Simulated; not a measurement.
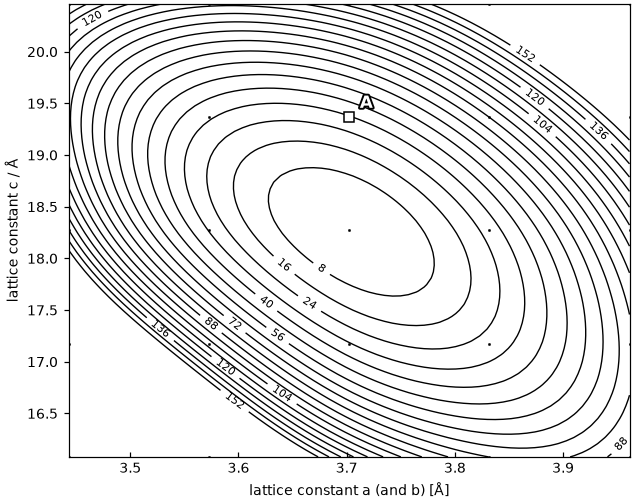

BaSrO₂ (R-3m, No. 166; 4 atoms in the cell). 
- The energy is mapped over the lattice constants a and c of the conventional cell.
- The first coordinate is: lattice constant a (and b); the second: lattice constant c.
- Nothing is relaxed (fractional coordinates fixed).
- Grid: 5 × 5 points.
- Points are written as (first, second).
- Energies are in meV/atom, from the lowest grid point.
- All numbers below come from an electronic-structure code, DFT LDA, scalar-relativistic, plane waves, PAW. Settings: cutoff 520 eV, k-mesh 9×9×9, gaussian smearing 0.05 eV, no spin polarisation.

The picture shows contour lines labelled in meV/atom (none above 152), dots at the grid points, the point A. Between grid points the surface is interpolated.

Which way does the force act at A, and how strong is it?

A, at (3.702 Å, 19.37 Å), is not a stationary point. The computed force is 196 meV/atom for each Å towards smaller values of lattice constant a (and b) and 57 meV/atom for each Å towards smaller values of lattice constant c.

Time and hardware: the run behind this (4 atoms in its input) took 8 min on one thread of Arm Neoverse N1. Command: `dft run input.yaml --threads 1 --pin off --max-ram 2048MiB --backend cpu --events-out ev --progress --plain --runs-dir out`. The host was shared, and the program was a development build.
